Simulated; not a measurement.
# Run report: GeSe₂, single-point calculation (part 2 of 2)

Continued. System: GeSe₂ (I-42d, 48 atoms in the cell). Method: DFT PBE, scalar-relativistic, plane waves, PAW, no spin polarisation; cutoff 420 eV, 2×2×2 k-mesh, Gaussian smearing of 0.01 eV. The structure derives from an entry of the Crystallography Open Database. It belongs to a series of runs on one base structure; here: the perfect crystal in a cell of 48 atoms.

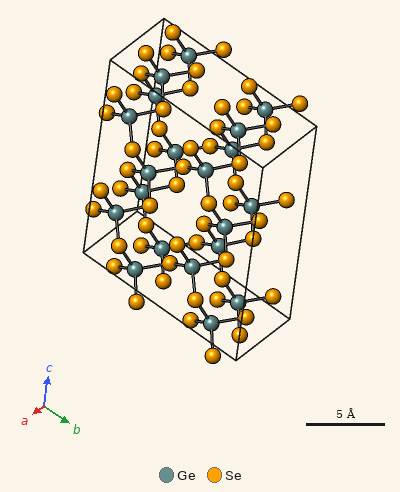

The structure as given in the input (ball-and-stick view of the cell of the calculation, seen slightly off an axis; bonded neighbours outside the cell are drawn too). An atom can appear more than once, as a periodic image.

**What the program printed, continued**
```
  k-point 0: bands = ["-42.1280", "-42.1280", "-42.1280", "-42.1280", "-42.1280", "-42.1280", "-42.1280", "-42.1280", "-42.1280", "-42.1279", ... 232 levels left out ..., "-8.5014", "-8.5014", "-8.5014", "-8.1127", "-8.1127", "-8.1127", "-8.1127", "-8.1041", "-8.1039", "-7.7453", "-7.7453", "-7.7453", "-7.7453", "-7.2241", "-7.2241", "-7.2170", "-7.2170", "-7.2170", "-7.2170", "-7.1792", "-7.1792", "-7.1791", "-7.1791", "-7.1708", "-7.1708", "-7.0309", "-7.0309", "-7.0309", "-7.0309",
      "-6.8181", "-3.9466", "-3.2463", "-3.2463", "-3.2463", "-3.2463", "-2.5836", "-2.5836", "-2.5835", "-2.5835", "-2.4824", "-2.4822", "-1.6440", "-1.6440", "-1.6440", "-1.6440", "-0.8905", "0.6146", "0.6146", "0.6787", "0.6787", "0.6787", "0.6787", "1.2564", "1.2564", "1.2564", "1.2564", "1.3196", "1.3196", "1.3197", "1.3197", "1.3329", "1.3329", "1.4587", "1.8378", "1.9074", "1.9074", "1.9074", "1.9074", "2.1440",
      "2.1440", "2.1440", "2.1440", "2.3906", "2.3906", "2.3906", "2.3906", "2.4983", "2.4983", "2.4983", "2.4983", "2.7436", "2.7436", "2.7436", "2.7436", "2.7908", "2.7911", "2.8850", "2.8850", "2.9273", "2.9273", "2.9276", "2.9276", "3.1310", "3.1313", "3.2276", "3.2276", "3.3253", "3.9116", "3.9116", "3.9116", "3.9116", "4.0112", "4.0112", "4.0112", "4.0112", "4.0921", "4.0921", "4.0924", "4.0924",
      "4.3654", "4.3654", "4.3654", "4.3654", "4.5328", "4.5328", "4.5385", "4.5385", "4.6142", "4.6142", "4.6142", "4.6142", "4.6422", "4.6422", "4.6423", "4.6423", "4.8957", "6.5360", "6.5362", "6.5788", "6.7900", "6.7900", "6.7904", "6.7904", "7.0746", "7.0746", "7.0746", "7.0746", "7.1986", "7.1986", "7.1986", "7.1986", "7.3901", "7.6998", "7.9558", "7.9558", "8.7195", "8.7195", "8.7204", "8.7204",
      "8.7419", "8.7419", "8.7419", "8.7419", "8.9642", "8.9642", "8.9642", "8.9642", "9.2872", "9.2872", "9.3598", "9.3598", "9.3600", "9.3600", "9.4581", "9.4584", "9.7878", "9.7878", "9.7878", "9.7878", "9.8527", "9.9916", "9.9916", "9.9916", "9.9916", "10.0480", "10.0480", "10.0480", "10.0480", "10.7631", "10.7631", "10.7631", "10.7631", "10.7822", "10.7822", "10.7825", "10.7825", "11.4431", "11.5154", "11.5154",
      "11.6972", "11.6972", "11.7176", "11.7182", "12.4059", "12.4059", "12.4059", "12.4059", "12.4482", "12.4482", "12.4485"]
  k-point 1: bands = ["-42.1280", "-42.1280", "-42.1280", "-42.1280", "-42.1280", "-42.1280", "-42.1280", "-42.1280", "-42.1280", "-42.1280", ... 232 levels left out ..., "-8.5120", "-8.5120", "-8.5120", "-8.5120", "-8.1115", "-8.1115", "-8.1115", "-8.1115", "-7.6910", "-7.6910", "-7.6910", "-7.6910", "-7.2909", "-7.2909", "-7.2782", "-7.2782", "-7.2782", "-7.2782", "-7.1977", "-7.1977", "-7.1977", "-7.1977", "-7.1817", "-7.1817", "-7.1816", "-7.1816", "-7.0190", "-7.0190", "-7.0190",
      "-7.0190", "-3.4434", "-3.4434", "-3.2155", "-3.2155", "-3.2155", "-3.2155", "-2.5686", "-2.5686", "-2.5685", "-2.5685", "-1.6951", "-1.6951", "-1.6951", "-1.6951", "-1.4880", "-1.4880", "0.7521", "0.7521", "0.7521", "0.7521", "0.9175", "0.9175", "0.9175", "0.9175", "1.0584", "1.0584", "1.0585", "1.0585", "1.5046", "1.5046", "1.5046", "1.5046", "1.7442", "1.7442", "1.7442", "1.7442", "1.9807", "1.9807", "1.9807",
      "1.9807", "2.1667", "2.1667", "2.1723", "2.1723", "2.5489", "2.5489", "2.5491", "2.5491", "2.5501", "2.5501", "2.5501", "2.5501", "2.8560", "2.8560", "2.8560", "2.8560", "3.0056", "3.0056", "3.0056", "3.0056", "3.1678", "3.1678", "3.1861", "3.1861", "3.1861", "3.1861", "3.8587", "3.8587", "3.8587", "3.8587", "3.9822", "3.9822", "3.9985", "3.9985", "3.9985", "3.9985", "4.2734", "4.2734", "4.2734",
      "4.2734", "4.3139", "4.3139", "4.3140", "4.3140", "4.3397", "4.3397", "4.3400", "4.3400", "4.4143", "4.4143", "4.4143", "4.4143", "4.7584", "4.7584", "4.7584", "4.7584", "6.8208", "6.8208", "6.9248", "6.9248", "6.9251", "6.9251", "6.9632", "6.9632", "6.9632", "6.9632", "7.1263", "7.1263", "7.2737", "7.2737", "7.2737", "7.2737", "8.2181", "8.2181", "8.2181", "8.2181", "8.4872", "8.4872", "8.5876",
      "8.5876", "8.5883", "8.5883", "8.7110", "8.7110", "8.7110", "8.7110", "9.3033", "9.3033", "9.3033", "9.3033", "9.3846", "9.3846", "9.7237", "9.7237", "9.7237", "9.7237", "9.8111", "9.8111", "9.8111", "9.8111", "9.8256", "9.8256", "9.8261", "9.8261", "10.0712", "10.0712", "10.0715", "10.0715", "10.1862", "10.1862", "10.1862", "10.1862", "11.3428", "11.3428", "11.3428", "11.3428", "11.3749", "11.3749", "11.3749",
      "11.3749", "11.6115", "11.6115", "11.7989", "11.7989", "11.7989", "11.7989", "11.9221", "11.9221", "12.5311", "12.5311"]
  k-point 2: bands = ["-42.1280", "-42.1280", "-42.1280", "-42.1280", "-42.1280", "-42.1280", "-42.1280", "-42.1280", "-42.1279", "-42.1279", ... 232 levels left out ..., "-8.4057", "-8.4057", "-8.3956", "-8.3956", "-8.3956", "-8.3956", "-7.8227", "-7.8227", "-7.8227", "-7.8227", "-7.7779", "-7.7779", "-7.3901", "-7.3901", "-7.2502", "-7.2502", "-7.2428", "-7.2428", "-7.2427", "-7.2427", "-7.2023", "-7.2023", "-7.1523", "-7.1523", "-7.0813", "-7.0813", "-7.0812", "-7.0812", "-6.9444",
      "-6.9444", "-3.6214", "-3.6214", "-3.0442", "-3.0442", "-3.0442", "-3.0442", "-2.9708", "-2.9708", "-1.9967", "-1.9967", "-1.9967", "-1.9967", "-1.9469", "-1.9469", "-1.2944", "-1.2944", "0.6392", "0.6392", "0.9246", "0.9246", "0.9247", "0.9247", "0.9962", "0.9962", "1.0189", "1.0189", "1.2397", "1.2397", "1.3714", "1.3714", "1.3714", "1.3714", "1.7846", "1.7846", "1.8138", "1.8138", "1.8138", "1.8138", "1.9494",
      "1.9494", "2.3172", "2.3172", "2.3173", "2.3173", "2.3858", "2.3858", "2.4881", "2.4881", "2.6191", "2.6191", "2.6191", "2.6191", "2.6610", "2.6610", "2.8493", "2.8493", "3.0360", "3.0360", "3.0361", "3.0361", "3.0510", "3.0510", "3.2192", "3.2192", "3.3545", "3.3545", "3.5010", "3.5010", "3.9745", "3.9745", "3.9747", "3.9747", "3.9784", "3.9784", "3.9984", "3.9984", "4.1172", "4.1172", "4.1174",
      "4.1174", "4.3804", "4.3804", "4.3809", "4.3809", "4.3810", "4.3810", "4.4242", "4.4242", "4.6337", "4.6337", "4.6338", "4.6338", "4.6978", "4.6978", "4.7125", "4.7125", "6.7932", "6.7932", "6.8609", "6.8609", "6.9214", "6.9214", "6.9216", "6.9216", "7.0234", "7.0234", "7.0399", "7.0399", "7.0399", "7.0399", "7.4051", "7.4051", "8.1764", "8.1764", "8.2529", "8.2529", "8.6221", "8.6221", "8.6222",
      "8.6222", "8.7508", "8.7508", "8.9736", "8.9736", "8.9739", "8.9739", "9.0281", "9.0281", "9.1232", "9.1232", "9.1630", "9.1630", "9.4492", "9.4492", "9.4494", "9.4494", "9.6483", "9.6483", "9.7385", "9.7385", "9.7385", "9.7385", "9.9613", "9.9613", "10.1339", "10.1339", "10.1340", "10.1340", "10.8899", "10.8899", "10.9234", "10.9234", "10.9611", "10.9611", "10.9612", "10.9612", "11.2117", "11.2117", "11.3390",
      "11.3390", "11.9245", "11.9245", "12.0521", "12.0521", "12.0900", "12.0900", "12.2673", "12.2673", "12.2674", "12.2674"]
  k-point 3: bands = ["-42.1280", "-42.1280", "-42.1280", "-42.1280", "-42.1280", "-42.1280", "-42.1280", "-42.1280", "-42.1280", "-42.1280", ... 232 levels left out ..., "-8.5292", "-8.5292", "-8.5292", "-8.5292", "-8.0988", "-8.0988", "-8.0987", "-8.0987", "-7.6559", "-7.6559", "-7.6559", "-7.6559", "-7.4881", "-7.4881", "-7.2381", "-7.2381", "-7.2381", "-7.2381", "-7.2198", "-7.2198", "-7.2197", "-7.2197", "-7.2189", "-7.2189", "-7.0737", "-7.0737", "-7.0737", "-7.0737", "-6.9434",
      "-6.9434", "-3.5261", "-3.5261", "-3.2091", "-3.2091", "-3.2091", "-3.2091", "-2.4818", "-2.4818", "-2.4817", "-2.4817", "-1.7691", "-1.7691", "-1.7691", "-1.7691", "-1.5122", "-1.5122", "0.8548", "0.8548", "0.8548", "0.8548", "0.8725", "0.8725", "1.1672", "1.1672", "1.1672", "1.1672", "1.1702", "1.1702", "1.2069", "1.2069", "1.2071", "1.2071", "1.6506", "1.6506", "1.8036", "1.8036", "2.1633", "2.1633", "2.1633",
      "2.1633", "2.1968", "2.1968", "2.1971", "2.1971", "2.2511", "2.2511", "2.2511", "2.2511", "2.5929", "2.5929", "2.5929", "2.5929", "2.8723", "2.8723", "2.8723", "2.8723", "2.9724", "2.9724", "2.9724", "2.9724", "3.0509", "3.0509", "3.3007", "3.3007", "3.6925", "3.6925", "3.6925", "3.6925", "3.7185", "3.7185", "3.8221", "3.8221", "3.8222", "3.8222", "4.1099", "4.1099", "4.1099", "4.1099", "4.1376",
      "4.1376", "4.3677", "4.3677", "4.4246", "4.4246", "4.4558", "4.4558", "4.4558", "4.4558", "4.5556", "4.5556", "4.5557", "4.5557", "4.7121", "4.7121", "4.7121", "4.7121", "6.8122", "6.8122", "6.8122", "6.8122", "6.8377", "6.8377", "6.8379", "6.8379", "7.0423", "7.0423", "7.0423", "7.0423", "7.0975", "7.0975", "7.3696", "7.3696", "8.4241", "8.4241", "8.5703", "8.5703", "8.5704", "8.5704", "8.6986",
      "8.6986", "8.6986", "8.6986", "8.8111", "8.8111", "8.8111", "8.8111", "9.0993", "9.0993", "9.2306", "9.2306", "9.2306", "9.2306", "9.2925", "9.2925", "9.2929", "9.2929", "9.5950", "9.5950", "9.6967", "9.6967", "9.6967", "9.6967", "9.7070", "9.7070", "10.4497", "10.4497", "10.6957", "10.6957", "10.6957", "10.6957", "10.8787", "10.8787", "10.8788", "10.8788", "10.9866", "10.9866", "10.9866", "10.9866", "11.2751",
      "11.2751", "12.0681", "12.0681", "12.0911", "12.0911", "12.0915", "12.0915", "12.3771", "12.3771", "12.3771", "12.3771"]
```

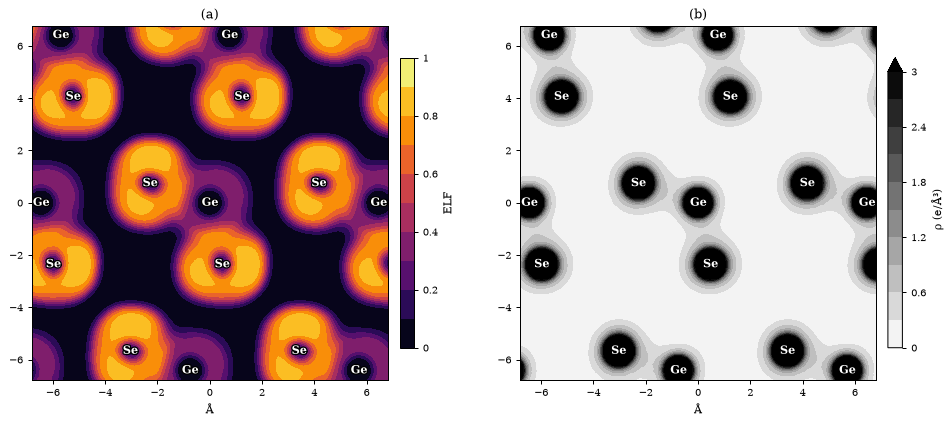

(a) ELF; (b) valence charge density (pseudo) on the (11̄0) plane of the calculation cell. Atoms in the plane: Ge and Se. Ge–Se (2.40 Å): ρ at the midpoint is about 0.58 e/Å³; the ELF is about 0.75 at the midpoint. The density dies away to nearly zero in the voids. In a PAW calculation such maps are meaningful between the atoms, not at the nuclei.

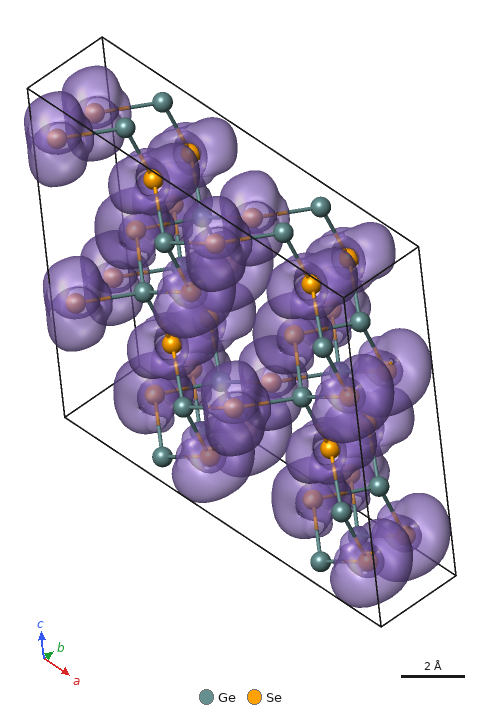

Isosurface of the electron localisation function at 0.7 (purple), seen slightly off an axis. Core shells and regions of very low density are left out. Sticks mark near contacts. The outline is the calculation cell. Along the contacts the grid gives the following. Ge–Se (2.40 Å): the ELF is about 0.75 at the midpoint.

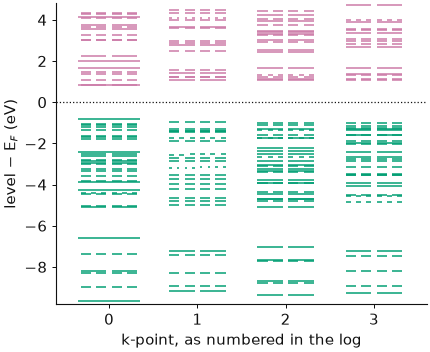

Kohn–Sham levels near the Fermi level (dotted) at the few k-points that the log prints; levels within 0.02 eV of each other stand side by side. Among these points the highest filled and lowest empty levels are 1.64 eV apart, which is the gap on the mesh.

**Summary**

```tsv
quantity	value
outcome	converged
space group (tolerance 0.01 Å)	I-42d (122)
electrons treated	736
free energy	−243742.6413 eV
Fermi energy	5.716 eV
gap on the k-point mesh	1.64 eV
pressure	0.01 GPa
largest force (length of the vector)	0.002 eV/Å
wall time	57 s (CPU time 3.7 min)
peak memory	7.8 GiB
```

Hardware used: 4 threads of Intel Xeon Platinum 8259CL (Skylake/Cascade Lake). The host was shared, and the program was a development build.
